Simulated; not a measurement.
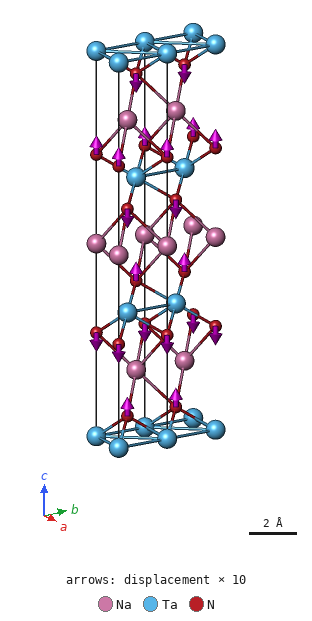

A symmetric starting cell of NaTaN₂. The purple arrows show how the atoms are displaced (without the part that the change of the cell carries along), magnified 10 times. Besides, the cell is strained by +1.0 % along c and −0.5 % across it (volume +0.1 %). Style: ball-and-stick. Shown: the conventional cell (3 times the calculation's cell), repeated 1 × 2 × 1 with one cell outlined, slightly off an axis. Lengths and directions refer to the drawn axes.

Computed with an electronic-structure code, DFT LDA, scalar-relativistic, plane waves, PAW. (plane-wave cutoff 420 eV; k-point mesh 12 × 12 × 12; occupations gaussian; smearing width 0.02 eV; no spin polarisation)

> Describe the displacements and the computed response.

The N atoms are displaced by 0.09 Å relative to the cell. No relaxation follows. The starting cell wasn't computed here and needn't be at equilibrium, so pressure and forces aren't due to the change alone. The pressure is −14.1 GPa (not all of it need come from the change, since the unchanged cell can be under pressure at this level too). The principal stresses (compression positive) are −18.8 GPa along c and −11.7 GPa across it. The largest forces, 2.2 eV/Å, act on 2 N atoms of the calculation's cell. The forces point straight back along the displacements (cosine −1.00). Near-neighbour distances before and after: N–Na 2.497 → 2.444 Å, N–Ta 2.108 → 2.153 Å, Ta–Ta 3.125 → 3.110 Å. The space group stays R-3m (No. 166).

The LDA single point behind this (4 atoms in its input) needed 7.9 s on one thread (processor not recorded). The program was a development build.
